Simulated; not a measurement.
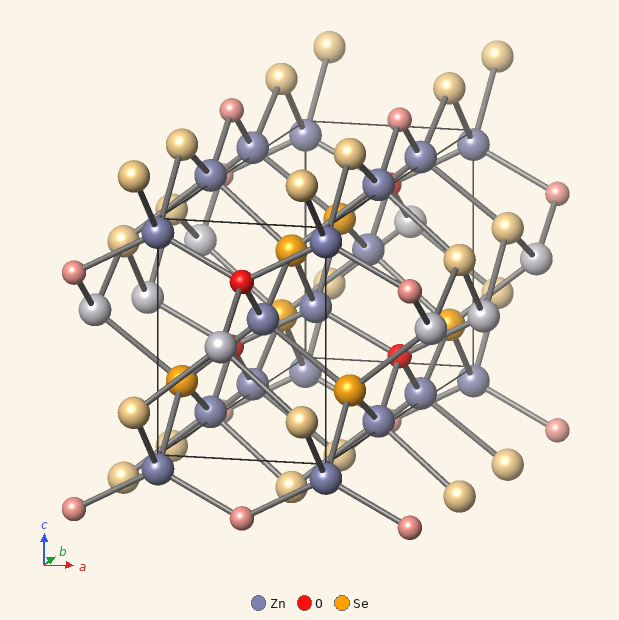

Ball-and-stick representation of a periodic structure, projected slightly off an axis. Lines trace the edges of the conventional unit cell. Bonded atoms from the next cells complete the picture, in fainter colours.

The composition is Zn3Se2O.

Question: Describe the coordination of O.

Answer: Each O has four Zn in a distorted tetrahedral arrangement.

Question: Which atoms are bonded to Se?

Answer: Four Zn in a tetrahedral arrangement.

Question: Does the bonding give isolated units, chains, sheets or a framework?

Answer: The bonds build a three-dimensional framework.

Provenance: a structure listed in the Materials Project, with elements exchanged, so it need not be a known form of the compound. Earlier steps of the study may have refined or changed the cell and positions. A calculation with the program used it as input.

Run time: the run behind this (6 atoms in its input, 2 SCF iterations) took 31 s of wall time on one thread (processor not recorded). The program was a development build.
